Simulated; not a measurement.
# Geometry relaxation of Al

- system: Al (I4/mmm, 1 atom in the cell)
- method: DFT PBE, scalar-relativistic, plane waves, PAW, no spin polarisation

The structure derives from an entry of the Crystallography Open Database. It belongs to a series of runs on one base structure; here: film's bulk on the substrate's plane, third vector and atoms relaxed. Figures and captions count atoms from 1; the log counts them from 0 in places.

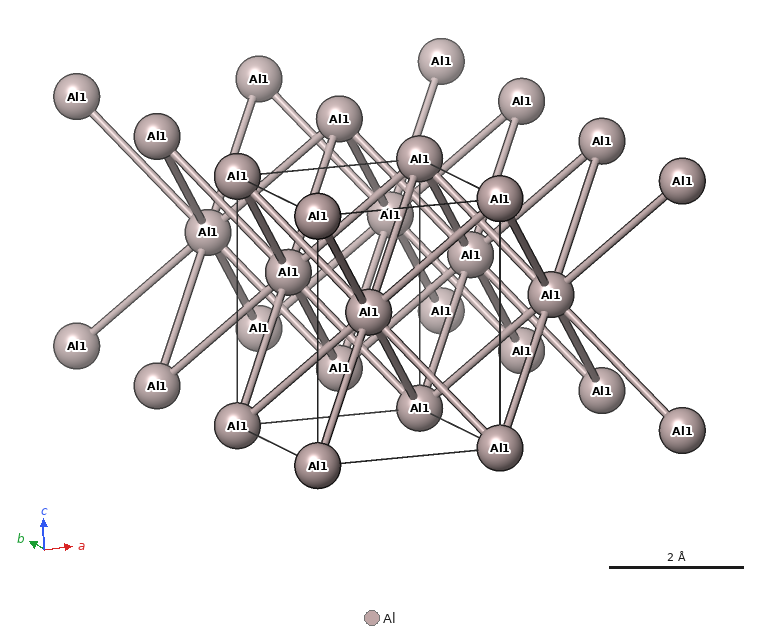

The structure as given in the input (ball-and-stick view of the cell 2 times as large as that of the calculation, set on its symmetry axes, repeated 2 × 3 × 1, seen slightly off an axis; atoms are numbered from 1 in the order of the input). An atom can appear more than once, as a periodic image.

### Key numbers

```tsv
quantity	value
outcome	converged
space group (tolerance 0.01 Å)	I4/mmm (139)
electrons treated	3
free energy	−537.4885 eV
Fermi energy	7.433 eV
gap on the k-point mesh	none (metallic)
pressure	−3.21 GPa
final volume	17.36 Å³
largest force (length of the vector) at the end	under 0.001 eV/Å
final cell	a = 2.986 Å, b = 2.986 Å, c = 2.876 Å, α = 58.64°, β = 58.64°, γ = 90.00°
hardware	1 thread of Intel Xeon @ 2.50GHz (Skylake/Cascade Lake), 189 GiB of memory available, shared host
wall time	74 s
peak memory	0.42 GiB
```

### Notes

Warnings of the run: the k-point mesh lowers the symmetry that the run can use.

### Input
```yaml
crystal:
  lattice:
    - [2.9861255611, 0.0, 0.0]
    - [0.0, 2.9861255611, 0.0]
    - [1.4930627806, 1.4930627806, 1.9160572355]
  atoms:
    - { symbol: Al, position: [0.0, 0.0, 0.0] }
basis:
  ecutwfc: 420
kpoints:
  mp_grid: { grid: [12, 12, 18] }
hamiltonian:
  xc: pbe
scf:
  occupations: { method: gaussian, width: 0.1 }
output:
  forces: true
  stress: true
  eigenvalues: true
  write_density: true
  write_potential: true
  elf: true
  volumetric_format: npy
relax:
  adjacent_minimum: "off"
  f_tol: 0.01
  max_steps: 50
  cell: { fix: [a, b, gamma], stress_tol: 0.1 }
```

Launch command:
```bash
dft run input.yaml --threads 1 --pin off --max-ram 2560MiB --backend cpu --events-out ev --progress --plain --runs-dir out
```

### Log
```
Warning: crystal.symmetry: narrowed to the stabiliser of the k-point mesh — unitary ops 16 → 4; excluded 12 operations that carry a point of the 12×12×18 mesh (shift [0, 0, 0]) off the mesh (the run samples exactly the mesh kpoints.mp_grid names, as under crystal.symmetry.detect: false, and its converged state has the mesh's symmetry, not the crystal's; ε∞, the Born charges and the force constants of a linear response (`dielectric:` by the response, `phonons.method: dfpt`) are averaged over those of the crystal's operations that the state keeps within a tolerance, where `mesh_tensors`, `unaveraged_element` or `gamma_mean_max_change_ev_ang2` stands beside them; a row that `dielectric.field_direction` solves alone is averaged likewise, with nothing beside; a Γ-centred mesh of equal divisions is mapped onto itself by every operation and keeps the whole group, as does a half-shifted one under kpoints.further_shifts: images)
Engine: dft, x86_64-unknown-linux-gnu
Pseudopotentials: kind: paw
Pseudopotential: Al, paw, valence charge 3, recommended cutoff 420 eV (normal), Al.paw
Functional definition: PBE
  parameter kappa = 0.804
  parameter beta = 0.06672455060314922
  exchange = pbe_x(kappa = kappa, mu = beta*pi^2/3)
  correlation = pbe_c(beta = beta)
Crystal: 1 atoms, lattice volume = 17.085 Å³
Basis set: ecut = 420 eV, 323 PW (Γ), exchange–correlation on 40×40×40 points (8 copies of the dense FFT grid, shifted against one another)
Bands: 6, of which v1, the nominal top of the filled ones, is band 2 counted from 1 (1 counted from 0)
Symmetry: 4 space group operations
k-points: 710 of 2592
Non-local potential: Al, projectors of the file, l = 0: 2, l = 1: 2, l = 2: 1
PAW form: soft (Blöchl's): semilocal exchange-correlation on the pseudo side does not see the compensation charge
PAW one-centre angular grid: Al, 110 points (default); XC on 64 Gauss nodes
Initial density: superposition of atomic densities (neutral atoms: chi_scale 0, normalization atom), corrected by the library's trained network
Initial wavefunctions: pseudopotential atomic-orbital guess
Functional: x = pbe(κ = 0.804, μ = 0.2195149727645171), c = pbe(β = 0.06672455060314922)
SCF iter   1: F=—  HF=-537.485698 eV  |F-HF|=—  |Δ(HF+E_count)|=         —  Δρ=6.95e-4  dr2=5.39e-5  ethr=1.77e-3  ⟨swp⟩=4.6  Hψ=36355  notcnv=0
preconditioner: auto → none  [metal: Δε(μ)=0.053 eV  Ē_g=12.909 eV  σ=0.100 eV  W_gap=0.28  n_scr=0 (ndim 8)  ℏωp=15.6 eV  f_vac=0.000  D(μ)=0.27/eV (n_scr^D=0)]
SCF iter   2: F=—  HF=-537.485744 eV  |F-HF|=—  |Δ(HF+E_count)|=   4.59e-5  Δρ=3.46e-4  dr2=1.32e-5  ethr=1.80e-6  ⟨swp⟩=1.8  Hψ=10607  notcnv=0
iter 3 did not close the SCF: its close was put off for the readings that it lacked (scf_convergence_deferred on its scf_iter line)
SCF iter   3: F=-537.485753 eV  HF=-537.485753 eV  |F-HF|=4.78e-9  |Δ(HF+E_count)|=   8.57e-6  Δρ=1.17e-5  dr2=2.43e-8  ethr=4.41e-7  ⟨swp⟩=1.0  Hψ=3946  notcnv=0
iter 4 did not close the SCF: its close was put off for the readings that it lacked (scf_convergence_deferred on its scf_iter line)
SCF iter   4: F=-537.485753 eV  HF=-537.485753 eV  |F-HF|=9.50e-10  |Δ(HF+E_count)|=   6.77e-9  Δρ=4.75e-6  dr2=4.08e-9  ethr=8.10e-10  ⟨swp⟩=1.8  Hψ=4764  notcnv=0
iter 5 did not close the SCF: its close was put off for the readings that it lacked (scf_convergence_deferred on its scf_iter line)
SCF iter   5: F=-537.485753 eV  HF=-537.485753 eV  |F-HF|=1.02e-12  |Δ(HF+E_count)|=  8.18e-10  Δρ=3.44e-7  dr2=1.72e-11  ethr=1.36e-10  ⟨swp⟩=1.0  Hψ=3960  notcnv=0
SCF iter   6: F=-537.485753 eV  HF=-537.485753 eV  |F-HF|=0.00e0  |Δ(HF+E_count)|=  1.25e-12  Δρ=5.06e-8  dr2=5.14e-13  ethr=1.00e-12  ⟨swp⟩=4.0  Hψ=15996  notcnv=0
SCF 1 converged in 6 iterations: F = -537.485753 eV  dr2 = 5.14e-13
  greatest PAW one-centre occupation: 0.450 electrons in one spin orbital (limit 2), on the Al atom at site 0 (counted from 0), in its partial waves of l = 0
relax step   1: F+E_penalty+E_count = -537.48575257 eV  Δ(F+E_penalty+E_count) = +0.000e0 eV  max|allowed force component| = 0.000e0 eV/Å  Δτ_max = 0.0000 Å  P = -2.038 GPa  Ω = 17.085 Å³  fix = [a, b, gamma]  reactions: a -4.527, b -4.527 GPa; gamma -0.103 GPa/rad  (6 SCF iters, accepted)
Crystal: 1 atoms, lattice volume = 17.477 Å³
Basis set: ecut = 420 eV, 327 PW (Γ), exchange–correlation on 40×40×40 points (8 copies of the dense FFT grid, shifted against one another)
Initial density: handed on by an earlier stage of this run
Initial wavefunctions: those handed on with the density
iter 1 solved again at ethr=1.33e-6 eV; its pass at ethr=3.10e-3 eV (dr2=4.00e-5 eV) is discarded
SCF iter   1: F=—  HF=-537.487835 eV  |F-HF|=—  |Δ(HF+E_count)|=         —  Δρ=5.10e-4  dr2=4.72e-5  ethr=1.33e-6  ⟨swp⟩=2.0  Hψ=43716  notcnv=0
preconditioner: auto → none  [metal: Δε(μ)=0.052 eV  Ē_g=12.711 eV  σ=0.100 eV  W_gap=0.28  n_scr=0 (ndim 8)  ℏωp=15.4 eV  f_vac=0.000  D(μ)=0.18/eV (n_scr^D=0)]
SCF iter   2: F=—  HF=-537.487814 eV  |F-HF|=—  |Δ(HF+E_count)|=   2.14e-5  Δρ=2.51e-4  dr2=1.11e-5  ethr=1.33e-6  ⟨swp⟩=1.0  Hψ=4260  notcnv=0
SCF iter   3: F=-537.487800 eV  HF=-537.487800 eV  |F-HF|=3.03e-9  |Δ(HF+E_count)|=   1.41e-5  Δρ=5.54e-6  dr2=2.87e-9  ethr=3.33e-9  ⟨swp⟩=6.2  Hψ=24755  notcnv=0
SCF 2 converged in 3 iterations: F = -537.487800 eV  dr2 = 2.87e-9
  greatest PAW one-centre occupation: 0.449 electrons in one spin orbital (limit 2), on the Al atom at site 0 (counted from 0), in its partial waves of l = 0
relax step   2: F+E_penalty+E_count = -537.48779961 eV  Δ(F+E_penalty+E_count) = -2.047e-3 eV  max|allowed force component| = 0.000e0 eV/Å  Δτ_max = 0.0000 Å  P = -3.687 GPa  Ω = 17.477 Å³  energy of the carried Pulay correction = -1.569e-4 eV  fix = [a, b, gamma]  reactions: a -4.847, b -4.847 GPa; gamma -0.031 GPa/rad  (3 SCF iters, dr2 threshold 1.00e-7 eV, accepted)
Crystal: 1 atoms, lattice volume = 17.354 Å³
iter 1 solved again at ethr=1.35e-7 eV; its pass at ethr=3.10e-3 eV (dr2=4.04e-6 eV) is discarded
SCF iter   1: F=—  HF=-537.488348 eV  |F-HF|=—  |Δ(HF+E_count)|=         —  Δρ=1.58e-4  dr2=4.60e-6  ethr=1.35e-7  ⟨swp⟩=2.0  Hψ=41026  notcnv=0
preconditioner: auto → none  [insulator: Δε(μ)=0.123 eV  Ē_g=12.769 eV  σ=0.100 eV  W_gap=0.51  n_scr=0 (ndim 8)  ℏωp=15.4 eV  f_vac=0.000  D(μ)=0.17/eV (n_scr^D=0)  ε∞_Penn≈2.5]
SCF iter   2: F=—  HF=-537.488368 eV  |F-HF|=—  |Δ(HF+E_count)|=   2.00e-5  Δρ=7.72e-5  dr2=1.06e-6  ethr=1.35e-7  ⟨swp⟩=1.0  Hψ=4260  notcnv=0
SCF iter   3: F=-537.488367 eV  HF=-537.488367 eV  |F-HF|=1.66e-10  |Δ(HF+E_count)|=   1.36e-6  Δρ=1.91e-6  dr2=4.18e-10  ethr=3.33e-9  ⟨swp⟩=5.1  Hψ=15579  notcnv=0
SCF 3 converged in 3 iterations: F = -537.488367 eV  dr2 = 4.18e-10
relax step   3: F+E_penalty+E_count = -537.48836693 eV  Δ(F+E_penalty+E_count) = -5.673e-4 eV  max|allowed force component| = 0.000e0 eV/Å  Δτ_max = 0.0000 Å  P = -3.189 GPa  Ω = 17.354 Å³  energy of the carried Pulay correction = -1.078e-4 eV  fix = [a, b, gamma]  reactions: a -4.824, b -4.824 GPa; gamma -0.081 GPa/rad  (3 SCF iters, dr2 threshold 1.00e-7 eV, accepted)
Crystal: 1 atoms, lattice volume = 17.361 Å³
iter 1 solved again at ethr=4.50e-9 eV; its pass at ethr=3.10e-3 eV (dr2=1.35e-7 eV) is discarded
SCF iter   1: F=—  HF=-537.488343 eV  |F-HF|=—  |Δ(HF+E_count)|=         —  Δρ=2.49e-5  dr2=1.34e-7  ethr=4.50e-9  ⟨swp⟩=2.4  Hψ=40231  notcnv=0
preconditioner: auto → none  [metal: Δε(μ)=0.120 eV  Ē_g=12.766 eV  σ=0.100 eV  W_gap=0.49  n_scr=0 (ndim 8)  ℏωp=15.4 eV  f_vac=0.000  D(μ)=0.17/eV (n_scr^D=0)]
SCF iter   2: F=-537.488367 eV  HF=-537.488367 eV  |F-HF|=1.15e-8  |Δ(HF+E_count)|=   2.44e-5  Δρ=1.00e-5  dr2=2.17e-8  ethr=9.02e-10  ⟨swp⟩=5.0  Hψ=15024  notcnv=0
SCF 4 converged in 2 iterations: F = -537.488367 eV  dr2 = 2.17e-8
relax step   4: F+E_penalty+E_count = -537.48836741 eV  Δ(F+E_penalty+E_count) = -4.837e-7 eV  max|allowed force component| = 0.000e0 eV/Å  Δτ_max = 0.0000 Å  P = -3.217 GPa  Ω = 17.361 Å³  energy of the carried Pulay correction = -1.106e-4 eV  fix = [a, b, gamma]  reactions: a -4.824, b -4.824 GPa; gamma -0.082 GPa/rad  (2 SCF iters, dr2 threshold 2.71e-8 eV, accepted)
Initial wavefunctions: pseudopotential atomic-orbital guess (no wavefunctions were taken with the density)
iter 1 solved again at ethr=2.77e-9 eV; its pass at ethr=3.10e-3 eV (dr2=8.30e-8 eV) is discarded
SCF iter   1: F=—  HF=-537.488471 eV  |F-HF|=—  |Δ(HF+E_count)|=         —  Δρ=2.12e-5  dr2=2.84e-8  ethr=2.77e-9  ⟨swp⟩=3.3  Hψ=50321  notcnv=0
SCF iter   2: F=—  HF=-537.488496 eV  |F-HF|=—  |Δ(HF+E_count)|=   2.45e-5  Δρ=1.02e-5  dr2=5.02e-9  ethr=9.46e-10  ⟨swp⟩=2.0  Hψ=5324  notcnv=0
SCF iter   3: F=-537.488496 eV  HF=-537.488496 eV  |F-HF|=1.89e-10  |Δ(HF+E_count)|=   1.77e-8  Δρ=9.53e-7  dr2=1.94e-11  ethr=1.33e-12  ⟨swp⟩=3.6  Hψ=16052  notcnv=0
SCF 5 converged in 3 iterations: F = -537.488496 eV  dr2 = 1.94e-11
relax step   5: F+E_penalty+E_count = -537.48849585 eV  Δ(F+E_penalty+E_count) = -1.284e-4 eV  max|allowed force component| = 0.000e0 eV/Å  Δτ_max = 0.0000 Å  P = -3.207 GPa  Ω = 17.361 Å³  fix = [a, b, gamma]  reactions: a -4.820, b -4.820 GPa; gamma -0.082 GPa/rad  stress off target by 2.66e-2 GPa on what of the cell is left free  SCF on the basis re-selected at this cell (its energy is not comparable with the rows above)  (3 SCF iters)
```

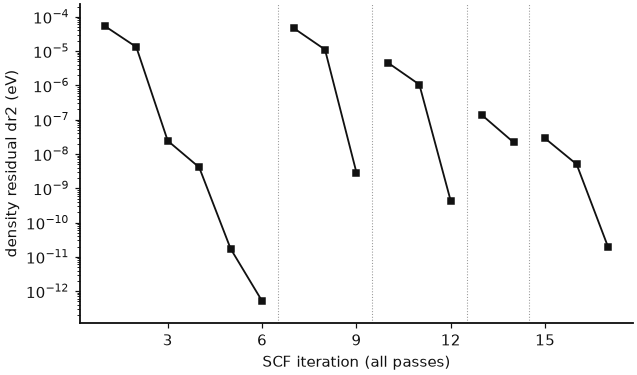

Convergence of the self-consistent field: density residual dr2 against the SCF iteration. The dotted lines part the SCF passes of the relaxation: geometry steps, rejected trials and re-solves on a re-selected basis. The 5 passes take 2 to 6 iterations each, 17 in all.

```
basis re-selected at this cell: Δ(F+E_penalty+E_count) = -1.284e-4 eV, ΔP = +0.010 GPa vs the last step (what re-selecting the basis moved, of the pressure what is left beyond the Pulay correction that the steps carried, after the strain that the cell walked since its last selection, with what the two solves' SCF thresholds leave and, on support functions, any second-order correction that the steps lacked; it is no measure of the basis error at this ecutwfc). This SCF's stress stands 2.66e-2 GPa from its target on what of the cell is left free (relax.cell.stress_tol is 1.00e-1 GPa) and its largest allowed force component is 0.00e0 eV/Å (relax.f_tol is 1.00e-2 eV/Å): within both
SCF converged after 3 iterations
Free energy (F): -537.488496 eV
Harris-Foulkes:  -537.488496 eV  (|F-HF|=1.89e-10)
Internal energy: -537.487668 eV  (E = F + TS)
E sigma→0 (E₀):  -537.488082 eV
Entropy (-TS):   -0.000828 eV (-0.828 meV/atom)
Fermi energy:    7.433057 eV
--- Per-component energies (eV) ---
  E_band       = 9.423504
  E_kinetic    = 22.000281
  E_local      = 9.081517  (includes V_loc(G=0)·N_el)
  E_nonlocal   = 10.274433
  E_hartree    = 0.093487
  E_xc         = -39.403135
  E_vxc        = -28.524467  (∫ρ·V_xc dr)
  E_paw        = -467.259162  (= ΣΔE_a)
  E_vpaw       = -3.595226  (= ΣTr[D̂ρ^β])
  E_aug_tail   = -0.000002  (compensation charges beyond the density's cutoff)
  E_ewald      = -72.275086
  E_smearing   = -0.000828  (= −TS)
  E_closure    = 0.000000  (closes the sum)
  Σ components = -537.488496   (vs F -537.488496, Δ=0.00e0)
--- Forces (eV/Å), atoms counted from 1 ---
  atom   1  Al     0.00000000     0.00000000     0.00000000
  max |Σ_I F_I| component: 3.85e-34 eV/Å
--- Stress (GPa, compression-positive) ---
       -4.819655       0.082413       0.006482
        0.082413      -4.819655       0.006482
        0.006482       0.006482       0.018364
  P = ⅓ Tr σ = -3.2070 GPa (-32.070 kbar)
--- Band table (eV; the first three rows and the last of 710) ---
  k-point 0: bands = ["-3.3558", "19.4797", "19.4816", "20.3064", "20.7552", "21.0106"]
  k-point 1: bands = ["-3.2354", "18.3667", "18.3679", "19.3539", "20.4292", "22.2691"]
  k-point 2: bands = ["-2.8747", "16.8985", "16.8997", "17.7946", "19.6210", "24.1369"]
  k-point 709: bands = ["4.2709", "5.2854", "13.0148", "13.0671", "13.6032", "16.5315"]
--- Relaxed structure (4 steps of the walk, 4 accepted, 1 SCFs on fresh bases) ---
  F+E_penalty+E_count = -537.48849585 eV   max|allowed force component| = 0.000e0 eV/Å   (the final SCF, on the basis selected at the relaxed cell)
  cell:  # Å, volume = 17.3608 Å³
    - [2.986124500879042, -1.060220957182841e-6, 0.002516327394153207]
    - [-1.060220957182841e-6, 2.986124500879042, 0.002516327394153203]
    - [1.4946763300841621, 1.4946763300841621, 1.949469647608607]
  atoms:
    - { symbol: Al, position: [0.0, 0.0, 0.0] }
```

### Trajectory as extended XYZ (Å, eV, eV/Å), 5 frames, from step=1 to step=5
```
1
Lattice="2.9861 0.0000 0.0000 0.0000 2.9861 0.0000 1.4931 1.4931 1.9161" Properties=species:S:1:pos:R:3:forces:R:3 step=1 energy=-537.48575 pressure_GPa=-2.04
Al    0.0000    0.0000    0.0000    0.0000   0.0000   0.0000
1
Lattice="2.9861 0.0000 0.0011 0.0000 2.9861 0.0011 1.4938 1.4938 1.9611" Properties=species:S:1:pos:R:3:forces:R:3 step=2 energy=-537.48780 pressure_GPa=-3.69
Al    0.0000    0.0000    0.0000    0.0000   0.0000   0.0000
1
Lattice="2.9861 -0.0000 0.0020 -0.0000 2.9861 0.0020 1.4944 1.4944 1.9482" Properties=species:S:1:pos:R:3:forces:R:3 step=3 energy=-537.48837 pressure_GPa=-3.19
Al    0.0000    0.0000    0.0000    0.0000   0.0000   0.0000
1
Lattice="2.9861 -0.0000 0.0025 -0.0000 2.9861 0.0025 1.4947 1.4947 1.9495" Properties=species:S:1:pos:R:3:forces:R:3 step=4 energy=-537.48837 pressure_GPa=-3.22
Al    0.0000    0.0000    0.0000    0.0000   0.0000   0.0000
1
Lattice="2.9861 -0.0000 0.0025 -0.0000 2.9861 0.0025 1.4947 1.4947 1.9495" Properties=species:S:1:pos:R:3:forces:R:3 step=5 energy=-537.48850 pressure_GPa=-3.21
Al    0.0000    0.0000    0.0000    0.0000   0.0000   0.0000
```

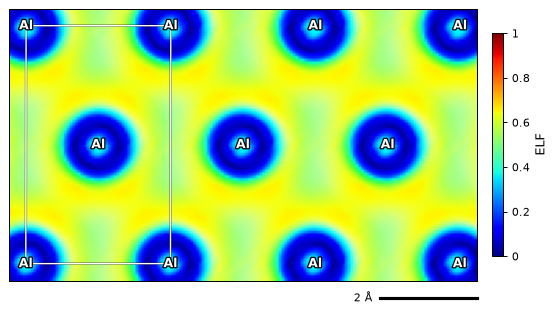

Electron localisation function on the (011̄) plane of the conventional cell. The section cuts through Al sites. In a PAW calculation such maps are meaningful between the atoms, not at the nuclei.

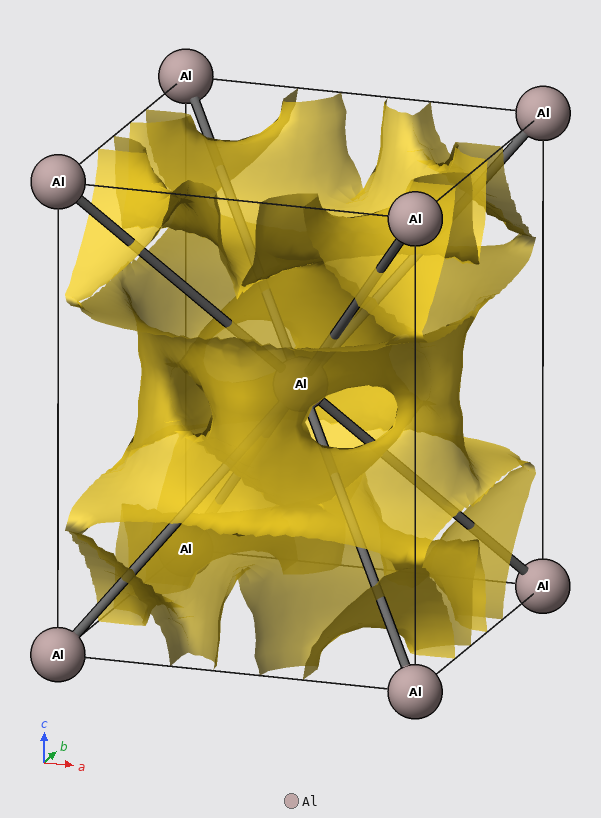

Isosurface of the electron localisation function at 0.55 (yellow), seen at an oblique angle. Only the valence region is drawn (cores and ρ < 0.01 e/Å³ removed). Sticks mark near contacts. The outline is the cell set on symmetry axes. Along the contacts the grid gives the following. Al–Al (2.87 Å): the ELF peaks at about 0.65 between the atoms.
